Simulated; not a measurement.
# LaIrP: single-point calculation (part 1 of 2)

The run: single-point calculation of LaIrP (I4₁md, 30 atoms in the cell). Method and program: DFT PBE, scalar-relativistic, plane waves, PAW, no spin polarisation.

The structure derives from a Materials Project entry. It belongs to a series of runs on one base structure; here: the perfect crystal in a cell of 30 atoms. Figures and captions count atoms from 1; the log counts them from 0 in places.

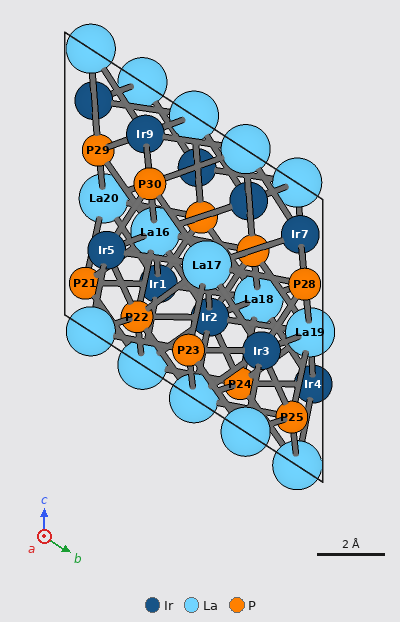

*The structure as given in the input (ball-and-stick view of the cell of the calculation, along the a axis; atoms are numbered from 1 in the order of the input). An atom can appear more than once, as a periodic image.*

Near neighbours in the periodic cell (some may lie outside the picture): Ir has 6 La at 3.12 to 3.21 Å and 3 P at 2.40 Å; La has 6 Ir at 3.12 to 3.21 Å and 6 P at 3.16 to 3.22 Å; P has 3 Ir at 2.40 Å and 6 La at 3.16 to 3.22 Å.

## Key numbers

| quantity | value |
| --- | --- |
| outcome | converged |
| space group (tolerance 0.01 Å) | I4₁md (109) |
| electrons treated | 330 |
| free energy | −189446.4766 eV |
| Fermi energy | 14.573 eV |
| gap on the k-point mesh | none (metallic) |
| pressure | 0.01 GPa |
| largest force (length of the vector) | 0.061 eV/Å |
| hardware | 8 threads of Arm Neoverse V1, 24 GiB of memory available, shared host |
| wall time | 24 s (CPU time 3.2 min) |
| peak memory | 3.6 GiB |

## Remarks

Spin–orbit coupling is left out, which matters for Ir.

## The input
```yaml
crystal:
  lattice:
    - [8.3323949695, -4.1661974848, 0.0]
    - [4.1661974848, 8.3323949695, 0.0]
    - [-6.2492962271, -2.0830987424, 7.1818059794]
  atoms:
    - { symbol: Ir, position: [0.0623826394, 0.3623826394, 0.3247652788] }
    - { symbol: Ir, position: [0.4623826394, 0.5623826394, 0.3247652788] }
    - { symbol: Ir, position: [0.8623826394, 0.7623826394, 0.3247652788] }
    - { symbol: Ir, position: [0.2623826394, 0.9623826394, 0.3247652788] }
    - { symbol: Ir, position: [0.6623826394, 0.1623826394, 0.3247652788] }
    - { symbol: Ir, position: [0.5123826394, 0.7123826394, 0.8247652788] }
    - { symbol: Ir, position: [0.9123826394, 0.9123826394, 0.8247652788] }
    - { symbol: Ir, position: [0.3123826394, 0.1123826394, 0.8247652788] }
    - { symbol: Ir, position: [0.7123826394, 0.3123826394, 0.8247652788] }
    - { symbol: Ir, position: [0.1123826394, 0.5123826394, 0.8247652788] }
    - { symbol: La, position: [0.5006901211, 0.5006901211, 0.0013802421] }
    - { symbol: La, position: [0.9006901211, 0.7006901211, 0.0013802421] }
    - { symbol: La, position: [0.3006901211, 0.9006901211, 0.0013802421] }
    - { symbol: La, position: [0.7006901211, 0.1006901211, 0.0013802421] }
    - { symbol: La, position: [0.1006901211, 0.3006901211, 0.0013802421] }
    - { symbol: La, position: [0.4506901211, 0.3506901211, 0.5013802421] }
    - { symbol: La, position: [0.8506901211, 0.5506901211, 0.5013802421] }
    - { symbol: La, position: [0.2506901211, 0.7506901211, 0.5013802421] }
    - { symbol: La, position: [0.6506901211, 0.9506901211, 0.5013802421] }
    - { symbol: La, position: [0.0506901211, 0.1506901211, 0.5013802421] }
    - { symbol: P, position: [0.0795092195, 0.0795092195, 0.159018439] }
    - { symbol: P, position: [0.4795092195, 0.2795092195, 0.159018439] }
    - { symbol: P, position: [0.8795092195, 0.4795092195, 0.159018439] }
    - { symbol: P, position: [0.2795092195, 0.6795092195, 0.159018439] }
    - { symbol: P, position: [0.6795092195, 0.8795092195, 0.159018439] }
    - { symbol: P, position: [0.2295092195, 0.5295092195, 0.659018439] }
    - { symbol: P, position: [0.6295092195, 0.7295092195, 0.659018439] }
    - { symbol: P, position: [0.0295092195, 0.9295092195, 0.659018439] }
    - { symbol: P, position: [0.4295092195, 0.1295092195, 0.659018439] }
    - { symbol: P, position: [0.8295092195, 0.3295092195, 0.659018439] }
basis:
  ecutwfc: 420
  xc_grid: 2
kpoints:
  mp_grid: { grid: [3, 3, 3], shift: [0.0, 0.0, 0.0] }
hamiltonian:
  xc: pbe
scf:
  occupations: { method: gaussian, width: 0.05 }
output:
  forces: true
  stress: true
  eigenvalues: true
  write_density: true
  write_potential: true
  elf: true
  volumetric_format: npy
```

Command:
```bash
dft run input.yaml --threads 8 --pin off --max-ram 14336MiB --backend cpu --events-out ev --progress --plain --runs-dir out
```

## What the program printed
```
Engine: dft, aarch64-unknown-linux-gnu
Pseudopotentials: kind: paw
Pseudopotential: Ir, paw, valence charge 17, recommended cutoff 420 eV (normal), Ir.paw
Pseudopotential: La, paw, valence charge 11, recommended cutoff 420 eV (normal), La.paw
Pseudopotential: P, paw, valence charge 5, recommended cutoff 420 eV (normal), P.paw
Functional definition: PBE
  parameter kappa = 0.804
  parameter beta = 0.06672455060314922
  exchange = pbe_x(kappa = kappa, mu = beta*pi^2/3)
  correlation = pbe_c(beta = beta)
Crystal: 30 atoms, lattice volume = 623.280 Å³
Basis set: ecut = 420 eV, 12241 PW (Γ), exchange–correlation on 128×128×144 points (8 copies of the dense FFT grid, shifted against one another)
Bands: 198, of which v1, the nominal top of the filled ones, is band 165 counted from 1 (164 counted from 0)
Symmetry: 20 space group operations
Space group: I41md (ITA 109), of the structure as read, at distance tolerance 8.5e-5 Å
k-points: 6 of 27 (time reversal used)
Non-local potential: Ir, projectors of the file, l = 0: 3, l = 1: 2, l = 2: 2, l = 3: 1
Non-local potential: La, projectors of the file, l = 0: 3, l = 1: 2, l = 2: 2, l = 3: 3
Non-local potential: P, projectors of the file, l = 0: 2, l = 1: 2, l = 2: 2
PAW form: soft (Blöchl's): semilocal exchange-correlation on the pseudo side does not see the compensation charge
PAW one-centre angular grid: Ir, 590 points (default); XC on 64 Gauss nodes
PAW one-centre angular grid: La, 590 points (default); XC on 64 Gauss nodes
PAW one-centre angular grid: P, 110 points (default); XC on 64 Gauss nodes
Initial density: superposition of atomic densities (neutral atoms: chi_scale 0, normalization atom), corrected by the library's trained network
Initial wavefunctions: pseudopotential atomic-orbital guess
Functional: x = pbe(κ = 0.804, μ = 0.2195149727645171), c = pbe(β = 0.06672455060314922)
SCF iter   1: F=—  HF=-189446.497281 eV  |F-HF|=—  |Δ(HF+E_count)|=         —  Δρ=5.40e-3  dr2=2.27e-1  ethr=1.77e-3  ⟨swp⟩=8.2  Hψ=5471  notcnv=0  defer=19
preconditioner: auto → Kerker (q_TF=auto, 2.454 Å⁻¹)  [metal: Δε(μ)=0.030 eV  Ē_g=8.679 eV  σ=0.050 eV  W_gap=0.32  n_scr=152 (ndim 8)  ℏωp=22.6 eV  f_vac=0.000  D(μ)=17.27/eV (n_scr^D=120)]
SCF iter   2: F=—  HF=-189446.474097 eV  |F-HF|=—  |Δ(HF+E_count)|=   2.32e-2  Δρ=2.33e-3  dr2=2.35e-2  ethr=6.88e-5  ⟨swp⟩=2.5  Hψ=2382  notcnv=0  defer=111
SCF iter   3: F=—  HF=-189446.475396 eV  |F-HF|=—  |Δ(HF+E_count)|=   1.30e-3  Δρ=8.22e-4  dr2=2.85e-3  ethr=7.13e-6  ⟨swp⟩=2.0  Hψ=1603  notcnv=0  defer=111
SCF iter   4: F=—  HF=-189446.475870 eV  |F-HF|=—  |Δ(HF+E_count)|=   4.74e-4  Δρ=1.11e-4  dr2=7.06e-5  ethr=8.65e-7  ⟨swp⟩=2.2  Hψ=1969  notcnv=0  defer=111
SCF iter   5: F=—  HF=-189446.476595 eV  |F-HF|=—  |Δ(HF+E_count)|=   7.24e-4  Δρ=2.66e-5  dr2=7.28e-6  ethr=2.14e-8  ⟨swp⟩=2.3  Hψ=1858  notcnv=0  defer=111
SCF iter   6: F=—  HF=-189446.476595 eV  |F-HF|=—  |Δ(HF+E_count)|=   2.37e-7  Δρ=7.36e-6  dr2=5.40e-7  ethr=2.21e-9  ⟨swp⟩=2.3  Hψ=1800  notcnv=0  defer=111
SCF iter   7: F=-189446.476595 eV  HF=-189446.476595 eV  |F-HF|=5.21e-9  |Δ(HF+E_count)|=   8.88e-9  Δρ=1.82e-6  dr2=2.93e-8  ethr=3.03e-11  ⟨swp⟩=28.8  Hψ=12131  notcnv=0
SCF 1 converged in 7 iterations: F = -189446.476595 eV  dr2 = 2.93e-8
  greatest PAW one-centre occupation: 1.000 electrons in one spin orbital (limit 2), on the Ir atom at site 9 (counted from 0), in its partial waves of l = 0
```

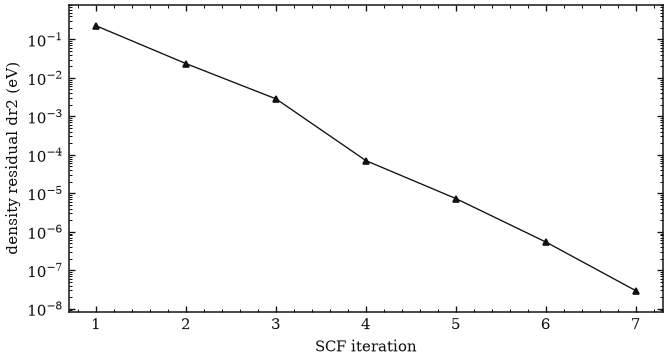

*Convergence of the self-consistent field: density residual dr2 against the SCF iteration.*

The residual falls at every step.

```
SCF converged after 7 iterations
Free energy (F): -189446.476595 eV
Harris-Foulkes:  -189446.476595 eV  (|F-HF|=5.21e-9)
Internal energy: -189446.454463 eV  (E = F + TS)
E sigma→0 (E₀):  -189446.465529 eV
Entropy (-TS):   -0.022132 eV (-0.738 meV/atom)
Fermi energy:    14.572743 eV
--- Per-component energies (eV) ---
  E_band       = -2173.188474
  E_kinetic    = 8897.927925
  E_local      = -22457.387657  (includes V_loc(G=0)·N_el)
  E_nonlocal   = 2030.740092
  E_hartree    = 8755.274166
  E_xc         = -4705.747040
  E_vxc        = -5107.950008  (∫ρ·V_xc dr)
  E_paw        = -152103.500239  (= ΣΔE_a)
  E_vpaw       = -3047.072225  (= ΣTr[D̂ρ^β])
  E_aug_tail   = 0.000669  (compensation charges beyond the density's cutoff)
  E_ewald      = -29863.762379
  E_smearing   = -0.022132  (= −TS)
  E_closure    = 0.000000  (closes the sum)
  Σ components = -189446.476595   (vs F -189446.476595, Δ=0.00e0)
--- Forces (eV/Å), atoms counted from 1 ---
  atom   1  Ir    -0.00000000     0.00000000    -0.04489078
  atom   2  Ir    -0.00000000     0.00000000    -0.04489078
  atom   3  Ir    -0.00000000     0.00000000    -0.04489078
  atom   4  Ir    -0.00000000     0.00000000    -0.04489078
  atom   5  Ir    -0.00000000     0.00000000    -0.04489078
  atom   6  Ir    -0.00000000     0.00000000    -0.04489078
  atom   7  Ir    -0.00000000     0.00000000    -0.04489078
  atom   8  Ir    -0.00000000     0.00000000    -0.04489078
  atom   9  Ir    -0.00000000     0.00000000    -0.04489078
  atom  10  Ir    -0.00000000     0.00000000    -0.04489078
  atom  11  La    -0.00000000     0.00000000    -0.01657558
  atom  12  La    -0.00000000     0.00000000    -0.01657558
  atom  13  La    -0.00000000     0.00000000    -0.01657558
  atom  14  La    -0.00000000     0.00000000    -0.01657558
  atom  15  La    -0.00000000     0.00000000    -0.01657558
  atom  16  La    -0.00000000     0.00000000    -0.01657558
  atom  17  La    -0.00000000     0.00000000    -0.01657558
  atom  18  La    -0.00000000     0.00000000    -0.01657558
  atom  19  La    -0.00000000     0.00000000    -0.01657558
  atom  20  La    -0.00000000     0.00000000    -0.01657558
  atom  21  P      0.00000000    -0.00000000     0.06145971
  atom  22  P      0.00000000    -0.00000000     0.06145971
  atom  23  P      0.00000000    -0.00000000     0.06145971
  atom  24  P      0.00000000    -0.00000000     0.06145971
  atom  25  P      0.00000000    -0.00000000     0.06145971
  atom  26  P      0.00000000    -0.00000000     0.06145971
  atom  27  P      0.00000000    -0.00000000     0.06145971
  atom  28  P      0.00000000    -0.00000000     0.06145971
  atom  29  P      0.00000000    -0.00000000     0.06145971
  atom  30  P      0.00000000    -0.00000000     0.06145971
  max |Σ_I F_I| component: 6.65e-5 eV/Å
--- Stress (GPa, compression-positive) ---
        0.158975      -0.000000      -0.000000
        0.000000       0.158975       0.000000
       -0.000000       0.000000      -0.284632
  P = ⅓ Tr σ = 0.0111 GPa (0.111 kbar)
--- Band table (eV; the first three rows and the last of 6) ---
  k-point 0: bands = ["-76.9504", "-76.9504", "-76.9504", "-76.9504", "-76.9504", "-76.9504", "-76.9504", "-76.9504", "-76.9504", "-76.9504", "-33.9814", "-33.9814", "-33.9814", "-33.9814", "-33.9795", "-33.9795", "-33.9795", "-33.9795", "-33.9785", "-33.9785", "-33.9750", "-33.9727", "-33.9727", "-33.9727", "-33.9727", "-33.9716", "-33.9716", "-33.9716", "-33.9716", "-33.9701", "-33.7253", "-33.7253", "-33.7253", "-33.7253", "-33.7239", "-33.7239", "-33.7239", "-33.7239", "-33.7234", "-33.7234",
      "-17.5712", "-17.5224", "-17.5224", "-17.5224", "-17.5224", "-17.5217", "-17.5139", "-17.5139", "-17.5139", "-17.5139", "-1.8413", "-1.7885", "-1.7885", "-1.7885", "-1.7885", "-1.6395", "-1.6395", "-1.6395", "-1.6395", "-1.4420", "-1.4420", "-1.4420", "-1.4420", "-1.4008", "-1.4008", "-1.4008", "-1.4008", "-1.2998", "-1.2998", "-1.2998", "-1.2998", "-1.2770", "-1.2770", "-1.2770", "-1.2770", "-1.2643", "-1.2643", "-1.2353", "-1.2353", "-1.1800",
      "2.8954", "3.9051", "3.9051", "3.9051", "3.9051", "4.0636", "4.0636", "4.0636", "4.0636", "4.1617", "8.7417", "8.7730", "8.7730", "8.7730", "8.7730", "9.3099", "9.5492", "9.5492", "9.5492", "9.5492", "10.0503", "10.0503", "10.1210", "10.1210", "10.1210", "10.1210", "10.3202", "10.3202", "10.3202", "10.3202", "10.4857", "10.4857", "10.4857", "10.4857", "11.0490", "11.0490", "11.0490", "11.0490", "11.2063", "11.4697",
      "11.5193", "11.5193", "11.9126", "11.9126", "11.9126", "11.9126", "11.9364", "12.0493", "12.0493", "12.0493", "12.0493", "12.0636", "12.0636", "12.0636", "12.0636", "12.3316", "12.3316", "12.3316", "12.3316", "12.3457", "12.4954", "12.8153", "12.8153", "12.8153", "12.8153", "12.9286", "12.9286", "12.9286", "12.9286", "13.3851", "13.3851", "13.3851", "13.3851", "13.5865", "13.5865", "13.7838", "13.7838", "13.7838", "13.7838", "14.1413",
      "14.1413", "14.1413", "14.1413", "14.8775", "14.8832", "14.8832", "14.8832", "14.8832", "14.9757", "14.9757", "15.1435", "15.2400", "15.2400", "15.2400", "15.2400", "15.4196", "15.9853", "15.9853", "15.9853", "15.9853", "16.7789", "16.7789", "16.7789", "16.7789", "16.9489", "16.9489", "16.9917", "16.9917", "16.9917", "16.9917", "17.0847", "17.1076", "17.1076", "17.1076", "17.1076", "17.1271", "17.1271", "17.1271"]
```
